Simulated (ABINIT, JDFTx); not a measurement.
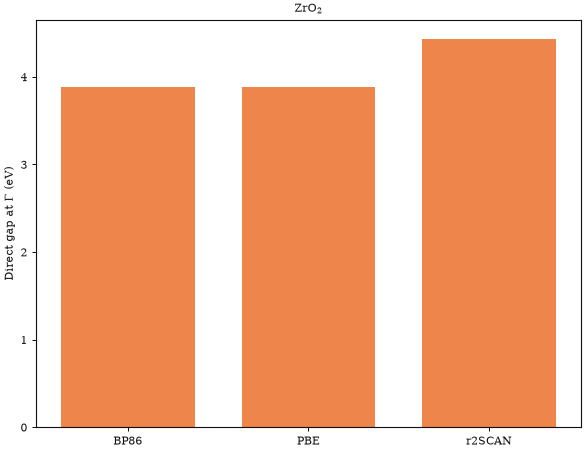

Direct gap at Γ, by several methods on one cell of fluorite-type ZrO₂, space group Fm-3m, 3 atoms in the primitive cell; cubic a = 5.090 Å. All runs are without spin-orbit coupling and carry no moments. The smallest gap is indirect or lies off these points.

| method | program | Γ (eV) |
| --- | --- | --- |
| BP86 | ABINIT | 3.88 |
| PBE | ABINIT | 3.89 |
| r2SCAN | ABINIT | 4.43 |

Q: One method is left out: SCAN. Predict its row. It was run as: SCAN, SG15-PBE-1.2, 7×7×7 k mesh, 1088 eV cutoff, Fermi-Dirac smearing of 0.05 eV (JDFTx 1.7.0 (patched build)).

A: A meta-GGA of this kind opens the gap over the LDA and GGA values shown, the highest of which is 3.89 eV (PBE) at Γ. SCAN gives 4.51 eV at Γ, which is +0.62 eV from PBE at Γ.

Q: How do the methods rank at Γ?

A: From low to high: BP86 3.88, PBE 3.89, r2SCAN 4.43, SCAN 4.51 eV. Too close to rank are BP86 against PBE (different meshes) and r2SCAN against SCAN (different programs, potentials, meshes and cutoffs).

Settings. BP86: JTH PAW PBE v2.0, 9×9×9 k mesh, 626 eV cutoff, Fermi-Dirac smearing of 0.05 eV (ABINIT). PBE: JTH PAW PBE v2.0, 12×12×12 k mesh, 626 eV cutoff, Fermi-Dirac smearing of 0.05 eV (ABINIT). r2SCAN: JTH PAW PBE v2.0, 9×9×9 k mesh, 762 eV cutoff, Fermi-Dirac smearing of 0.05 eV (ABINIT 10.8.3 (patched build)).

These are four of the 23 methods that were run on this cell. The runs come from different programs and meshes, which adds differences of its own. LDA, GGA and most meta-GGA functionals understate gaps. The usual form of ZrO2 is monoclinic (baddeleyite). BP86 and r2SCAN: the PAW data sets were made with another functional. SCAN: the potentials were made for another functional. Over all k points computed the smallest gap is 3.35 eV in BP86, 3.35 eV in PBE (mesh alone), 3.88 eV in r2SCAN and 4.04 eV in SCAN (mesh alone), and a mesh with an odd division can miss a smaller one.

Wall time of the runs with 3 atoms in the input: PBE single point in ABINIT, 36 s; BP86 band structure in ABINIT, 60 s; r2SCAN band structure in ABINIT, 4.7 min. They ran on one thread of Arm Neoverse V1 or Arm Neoverse V2. The times give a sense of scale, and aren't a controlled comparison. The hosts were shared, so the times are rough.
